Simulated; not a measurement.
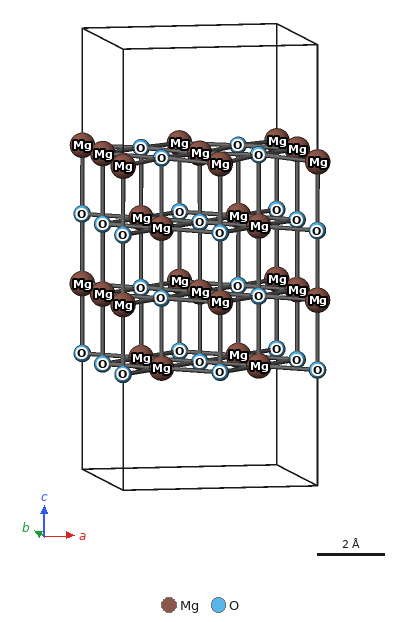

*The structure as given in the input (ball-and-stick view of the cell of the calculation, with the vacuum cut short, seen slightly off an axis). An atom can appear more than once, as a periodic image.*

## Single-point calculation of MgO (part 1 of 2)

System: MgO (slab, 32 atoms in the cell).
Method: DFT PBE, scalar-relativistic, plane waves, PAW, no spin polarisation.

The structure derives from an entry of the Crystallography Open Database. It belongs to a series of runs on one base structure; here: the slab at its places in the relaxed adsorbed structure. Figures and captions count atoms from 1; the log counts them from 0 in places.

## What the program printed
```
Engine: dft, x86_64-unknown-linux-gnu
Pseudopotentials: kind: paw
Pseudopotential: Mg, paw, valence charge 10, recommended cutoff 420 eV (normal), Mg.paw
Pseudopotential: O, paw, valence charge 6, recommended cutoff 420 eV (normal), O.paw
Functional definition: PBE
  parameter kappa = 0.804
  parameter beta = 0.06672455060314922
  exchange = pbe_x(kappa = kappa, mu = beta*pi^2/3)
  correlation = pbe_c(beta = beta)
Crystal: 32 atoms, lattice volume = 947.916 Å³
Basis set: ecut = 420 eV, 18499 PW (Γ), exchange–correlation on 90×90×360 points (8 copies of the dense FFT grid, shifted against one another)
Bands: 160, of which v1, the nominal top of the filled ones, is band 128 counted from 1 (127 counted from 0)
Symmetry: 1 space group operations
Space group: P1 (ITA 1), of the structure as read, at distance tolerance 9.8e-5 Å
k-points: 5 of 9 (time reversal used)
Non-local potential: Mg, projectors of the file, l = 0: 3, l = 1: 2, l = 2: 1
Non-local potential: O, projectors of the file, l = 0: 2, l = 1: 2, l = 2: 1
PAW form: soft (Blöchl's): semilocal exchange-correlation on the pseudo side does not see the compensation charge
PAW one-centre angular grid: Mg, 110 points (default); XC on 64 Gauss nodes
PAW one-centre angular grid: O, 110 points (default); XC on 64 Gauss nodes
Initial density: superposition of atomic densities (neutral atoms: chi_scale 0, normalization atom), corrected by the library's trained network
Initial wavefunctions: pseudopotential atomic-orbital guess
Functional: x = pbe(κ = 0.804, μ = 0.2195149727645171), c = pbe(β = 0.06672455060314922)
SCF iter   1: F=—  HF=-39902.159888 eV  |F-HF|=—  |Δ(HF+E_count)|=         —  Δρ=9.25e-4  dr2=1.35e-2  ethr=1.77e-3  p=-0.060 e·Å  D=-1.14e-2 V/Å  ΔV_dip=0.30 eV  dr2_dipole=3.04e-4  V_vac-E_F(+/−)=3.73/3.44 eV  ⟨swp⟩=8.0  Hψ=3462  notcnv=0  defer=36
efield: sawtooth ramp at fractional position 0.9083 (placed from the atoms, in the widest stretch of the axis that holds none; the zero of the levels goes with the place), width 0.0400; the density the first Hamiltonian is built on has a dipole p = -0.060 e·Å; the dipole correction subtracts the counter field D = -1.14e-2 V/Å, which shifts the + side's vacuum level by +0.30 eV against the − side's; the planar-averaged density in the ramp window peaks in size at 5.6e-6 e/Å³
preconditioner: auto → Resta (q_TF=auto, 2.193 Å⁻¹)  ε∞=2.1  [insulator: Δε(μ)=3.382 eV  Ē_g=12.829 eV  σ=0.050 eV  W_gap=1.00  n_scr=158 (ndim 8)  ℏωp=13.6 eV  f_vac=0.635  D(μ)=0.00/eV (n_scr^D=0)  ε∞_Penn≈2.1  vacuum switching on, ρ_ref=1.2e-2 e/Å³]
SCF iter   2: F=—  HF=-39902.162356 eV  |F-HF|=—  |Δ(HF+E_count)|=   2.47e-3  Δρ=5.65e-4  dr2=2.29e-3  ethr=5.25e-6  p=-0.075 e·Å  D=-1.42e-2 V/Å  ΔV_dip=0.37 eV  dr2_dipole=9.59e-6  V_vac-E_F(+/−)=3.67/3.29 eV  ⟨swp⟩=3.0  Hψ=1673  notcnv=0  defer=125
SCF iter   3: F=—  HF=-39902.163734 eV  |F-HF|=—  |Δ(HF+E_count)|=   1.38e-3  Δρ=3.09e-4  dr2=7.78e-4  ethr=8.93e-7  p=-0.078 e·Å  D=-1.50e-2 V/Å  ΔV_dip=0.39 eV  dr2_dipole=6.25e-7  V_vac-E_F(+/−)=3.61/3.22 eV  ⟨swp⟩=2.0  Hψ=1026  notcnv=0  defer=125
SCF iter   4: F=—  HF=-39902.163869 eV  |F-HF|=—  |Δ(HF+E_count)|=   1.34e-4  Δρ=8.87e-5  dr2=5.64e-5  ethr=3.04e-7  p=-0.080 e·Å  D=-1.52e-2 V/Å  ΔV_dip=0.40 eV  dr2_dipole=1.87e-7  V_vac-E_F(+/−)=3.59/3.19 eV  ⟨swp⟩=2.0  Hψ=993  notcnv=0  defer=125
SCF iter   5: F=—  HF=-39902.163970 eV  |F-HF|=—  |Δ(HF+E_count)|=   1.01e-4  Δρ=2.08e-5  dr2=3.13e-6  ethr=2.20e-8  p=-0.081 e·Å  D=-1.54e-2 V/Å  ΔV_dip=0.40 eV  dr2_dipole=3.44e-8  V_vac-E_F(+/−)=3.58/3.18 eV  ⟨swp⟩=2.8  Hψ=1523  notcnv=0  defer=125
SCF iter   6: F=—  HF=-39902.163971 eV  |F-HF|=—  |Δ(HF+E_count)|=   7.79e-7  Δρ=9.74e-6  dr2=6.35e-7  ethr=1.22e-9  p=-0.081 e·Å  D=-1.54e-2 V/Å  ΔV_dip=0.40 eV  dr2_dipole=1.48e-10  V_vac-E_F(+/−)=3.58/3.18 eV  ⟨swp⟩=3.0  Hψ=1097  notcnv=0  defer=125
SCF iter   7: F=—  HF=-39902.163972 eV  |F-HF|=—  |Δ(HF+E_count)|=   1.16e-6  Δρ=3.98e-6  dr2=1.17e-7  ethr=2.48e-10  p=-0.080 e·Å  D=-1.54e-2 V/Å  ΔV_dip=0.40 eV  dr2_dipole=6.82e-10  V_vac-E_F(+/−)=3.58/3.18 eV  ⟨swp⟩=2.4  Hψ=996  notcnv=0  defer=125
SCF iter   8: F=-39902.163972 eV  HF=-39902.163972 eV  |F-HF|=9.36e-9  |Δ(HF+E_count)|=   3.51e-7  Δρ=1.10e-6  dr2=8.58e-9  ethr=3.91e-11  p=-0.081 e·Å  D=-1.54e-2 V/Å  ΔV_dip=0.40 eV  dr2_dipole=1.54e-10  V_vac-E_F(+/−)=3.58/3.18 eV  ⟨swp⟩=42.2  Hψ=5371  notcnv=0
SCF 1 converged in 8 iterations: F = -39902.163972 eV  dr2 = 8.58e-9
  greatest PAW one-centre occupation: 1.000 electrons in one spin orbital (limit 2), on the Mg atom at site 9 (counted from 0), in its partial waves of l = 0
```

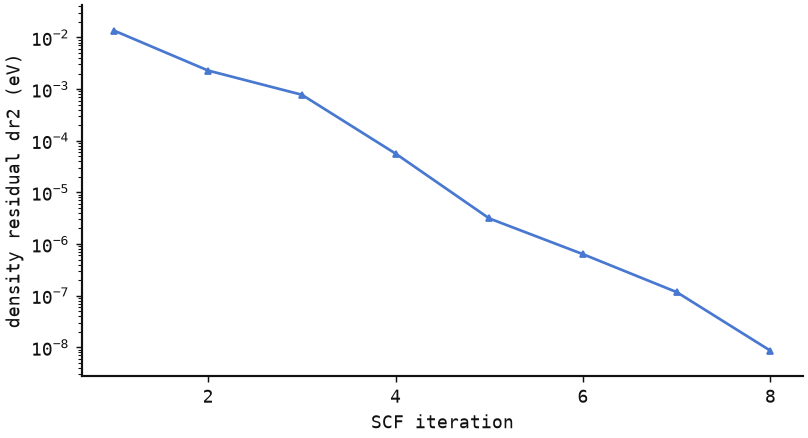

*Convergence of the self-consistent field: density residual dr2 against the SCF iteration.*

The residual falls at every step.

```
SCF converged after 8 iterations
Free energy (F): -39902.163972 eV
Harris-Foulkes:  -39902.163972 eV  (|F-HF|=9.36e-9)
Internal energy: -39902.163972 eV  (E = F + TS)
E sigma→0 (E₀):  -39902.163972 eV
Fermi energy:    0.784328 eV
Dipole field:    D = -0.015376 V/Å  (p = -0.080548 e·Å, saw-weighted, corrected)
Work function:   Φ+ = 3.5832 eV   Φ− = 3.1804 eV
Levels:          The Fermi level and band energies are counted from a zero that moves with the ramp; work functions are not
--- Per-component energies (eV) ---
  E_band       = -6986.717379
  E_kinetic    = 4058.249408
  E_local      = -359677.949648  (includes V_loc(G=0)·N_el)
  E_nonlocal   = 2283.835735
  E_hartree    = 174749.332821
  E_xc         = -1671.873117
  E_vxc        = -2141.258105  (∫ρ·V_xc dr)
  E_paw        = -7202.721045  (= ΣΔE_a)
  E_vpaw       = -1008.194999  (= ΣTr[D̂ρ^β])
  E_aug_tail   = 0.039301  (compensation charges beyond the density's cutoff)
  E_efield     = 0.000619  (sawtooth field / dipole correction)
  E_vefield    = -0.106404  (∫n·V_field dr)
  E_ewald      = 147558.921953
  E_smearing   = -0.000000  (= −TS)
  E_closure    = -0.000000  (closes the sum)
  Σ components = -39902.163972   (vs F -39902.163972, Δ=0.00e0)
--- Forces (eV/Å), atoms counted from 1 ---
  atom   1  Mg    -0.00034370     0.00041441     0.43918308
  atom   2  Mg    -0.00029579    -0.00040233     0.43438052
  atom   3  Mg     0.00032249     0.00044725     0.44116848
  atom   4  Mg     0.00027034    -0.00043054     0.43809827
  atom   5  O     -0.00116668     0.00152273    -0.43717889
  atom   6  O     -0.00111650    -0.00149679    -0.43693289
  atom   7  O      0.00112816     0.00159871    -0.43770041
  atom   8  O      0.00108192    -0.00157941    -0.43705970
  atom   9  Mg     0.00587696    -0.00946629    -0.02339831
  atom  10  Mg     0.00655470     0.00976714    -0.00868725
  atom  11  Mg    -0.00652602    -0.00823930    -0.00865522
  atom  12  Mg    -0.00725388     0.00865375    -0.02346538
  atom  13  O      0.00454457    -0.00798942     0.01620196
  atom  14  O      0.00591865     0.00858153     0.00797996
  atom  15  O     -0.00542735    -0.00725231     0.02500727
  atom  16  O     -0.00668300     0.00771132     0.01325348
  atom  17  Mg     0.00718703    -0.00851280    -0.01471168
  atom  18  Mg     0.00633790     0.00815032     0.06154944
  atom  19  Mg    -0.00680310    -0.00858049    -0.03861326
  atom  20  Mg    -0.00659179     0.00895048    -0.00208006
  atom  21  O      0.01768055    -0.02185966    -0.00478023
  atom  22  O      0.01720535     0.02218777    -0.00635093
  atom  23  O     -0.01722405    -0.02255623     0.01301572
  atom  24  O     -0.01682786     0.02291476    -0.00737724
  atom  25  Mg    -0.08860910     0.12605663     0.10422172
  atom  26  Mg    -0.10740483    -0.13636381    -0.31276064
  atom  27  Mg     0.08555874     0.10620655     0.10594881
  atom  28  Mg     0.10053096    -0.10900826     0.04408687
  atom  29  O     -0.04562516     0.07465837     0.03149948
  atom  30  O     -0.05350387    -0.06427544     0.10149372
  atom  31  O      0.04677158     0.06395084    -0.14816547
  atom  32  O      0.06443230    -0.06375969     0.07061578
  max |Σ_I F_I| component: 2.13e-4 eV/Å
--- Band table (eV; the first three rows and the last of 5) ---
  k-point 0: bands = ["-73.7921", "-73.7895", "-73.7890", "-73.7866", "-73.6949", "-73.5969", "-73.5787", "-73.5451", "-73.2389", "-73.2310", "-73.2117", "-73.2114", "-73.1868", "-73.1824", "-73.1804", "-73.1731", "-40.6216", "-40.6182", "-40.6176", "-40.6142", "-40.5352", "-40.5352", "-40.5272", "-40.5272", "-40.5266", "-40.4960", "-40.4960", "-40.4911", "-40.4911", "-40.4241", "-40.4203", "-40.4194", "-40.4053", "-40.3722", "-40.3274", "-40.3197", "-40.3119", "-40.3024", "-40.2643", "-40.2618",
      "-40.0182", "-40.0161", "-40.0070", "-40.0059", "-40.0013", "-39.9951", "-39.9836", "-39.9711", "-39.9688", "-39.9678", "-39.9632", "-39.9612", "-39.9609", "-39.9571", "-39.9550", "-39.9508", "-39.9425", "-39.9392", "-39.9369", "-39.9299", "-39.9274", "-39.9264", "-39.9198", "-39.9191", "-17.7446", "-17.2334", "-16.8053", "-16.7575", "-16.7227", "-16.7194", "-16.6899", "-16.5046", "-16.4647", "-16.4408", "-16.4336", "-16.4333", "-16.2504", "-16.2421", "-16.1534", "-15.9470",
      "-5.0006", "-4.9971", "-4.9538", "-4.9431", "-4.5252", "-4.5248", "-4.4169", "-4.3373", "-4.3358", "-4.2102", "-4.2089", "-3.8578", "-3.8568", "-3.4645", "-3.0199", "-3.0195", "-2.4123", "-2.3736", "-2.3735", "-2.3520", "-2.3503", "-2.2468", "-2.2103", "-2.1585", "-2.1577", "-1.9804", "-1.9801", "-1.5718", "-1.5712", "-1.5661", "-1.5622", "-1.5498", "-1.4947", "-1.4913", "-1.4647", "-1.4352", "-1.4348", "-1.4340", "-1.3900", "-1.3365",
      "-1.2622", "-1.2621", "-1.1328", "-1.1253", "-1.0580", "-1.0528", "-0.8642", "-0.8620", "2.4306", "2.8802", "4.0642", "4.5889", "4.6744", "5.5431", "5.5433", "5.6807", "5.8125", "5.9350", "5.9861", "6.6156", "6.6167", "6.8988", "6.9007", "7.1218", "7.2573", "7.3491", "7.5299", "7.6214", "7.6262", "7.7038", "7.7063", "8.2498", "8.2500", "8.2625", "8.2627", "8.4603", "8.5679", "8.5746", "8.6034", "8.6035"]
```

The PBE single point behind this (32 atoms in its input) took 15 s on 4 threads of Intel Xeon 6975P-C (Granite Rapids), with a peak memory of 3 GiB. Launch command: `dft run input.yaml --threads 4 --pin off --max-ram 10240MiB --backend cpu --events-out ev --progress --plain --runs-dir out`. The host was shared with other jobs. The program was a development build.
